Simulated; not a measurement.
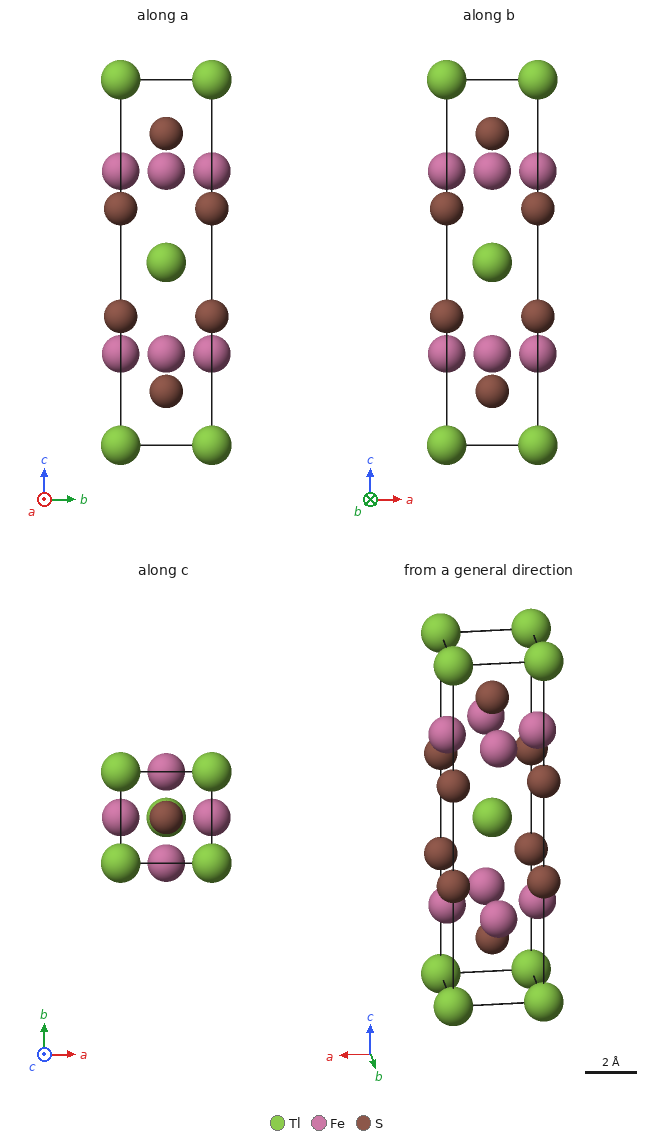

The crystal in a spheres-only representation, seen along the a axis, along the b axis, along the c axis and from a general direction. The edges of the conventional unit cell are marked.

Work out the formula from the picture.

Answer. TlFe2S2. The cell holds 2 Tl, 4 Fe, 4 S, counting shared atoms by their share.

What lattice type does the structure have?

Answer. Body-centred tetragonal.

Which of the 230 space groups is it?

Answer. I4/mmm (No. 139), with Tl on 2a, Fe on 4d and S on 4e.

Origin of the cell: a structure listed in the Materials Project. Earlier steps of the study may have refined or changed the cell and positions. It was set up as input for a calculation with the program.

Timing: the PBE+U single point behind this (5 atoms in its input) lasted 0.06 s of wall time on one thread (processor not recorded). The program was a development build.
